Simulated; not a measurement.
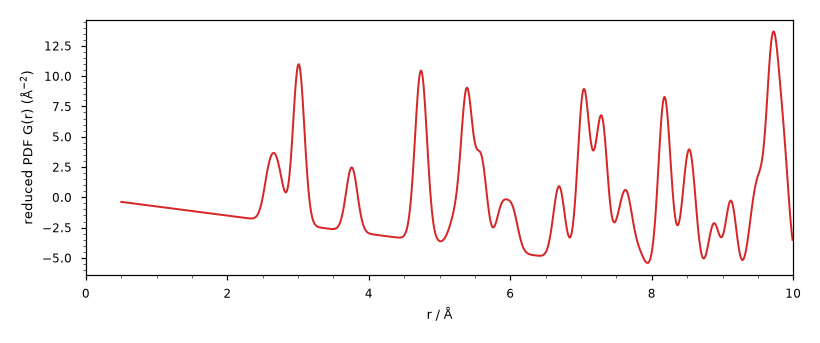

Computed neutron G(r), with each pair weighted by the product of the tabulated coherent neutron scattering lengths (natural isotope mix where the element has one) and a uniform peak width σ = 0.08 Å. No termination ripples are included.

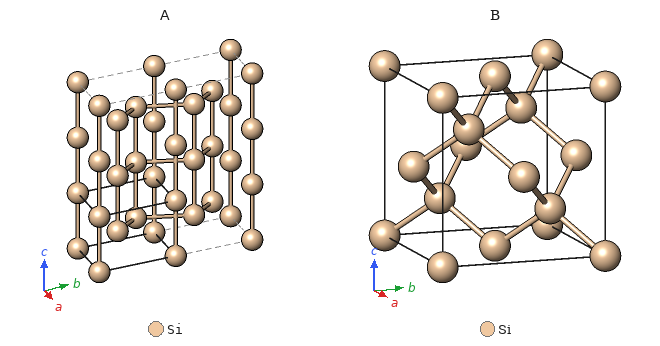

Candidate structures:

A. Si, a = 4.705 Å, b = 4.705 Å, c = 2.605 Å, α = 90.00°, β = 90.00°, γ = 120.00°, P6/mmm

B. Si, a = 5.533 Å, b = 5.533 Å, c = 5.533 Å, α = 90.00°, β = 90.00°, γ = 90.00°, Fd-3m

Origins: A, the end point of a relaxation with DFT, BLYP, plane waves (420 eV) with PAW, scalar-relativistic; the starting structure was generated, so it need not be a known form of this composition; B, coordinates from a relaxation with the program, DFT, BLYP, plane waves (420 eV) with PAW, scalar-relativistic.

Q: Which candidate gives this PDF?

A: Candidate A, Si, P6/mmm (first clear peaks at 2.65 Å (Si–Si) and 3.01 Å (Si–Si)). B would give first clear peaks at 2.40 Å (Si–Si) and 3.91 Å (Si–Si).

Timing: of two timed runs behind this (BLYP relaxation; inputs of 2 to 3 atoms), the shorter needed 0.68 s of wall time and the longer 12 s, on 2 to 4 threads (processor not recorded). The program was a development build.
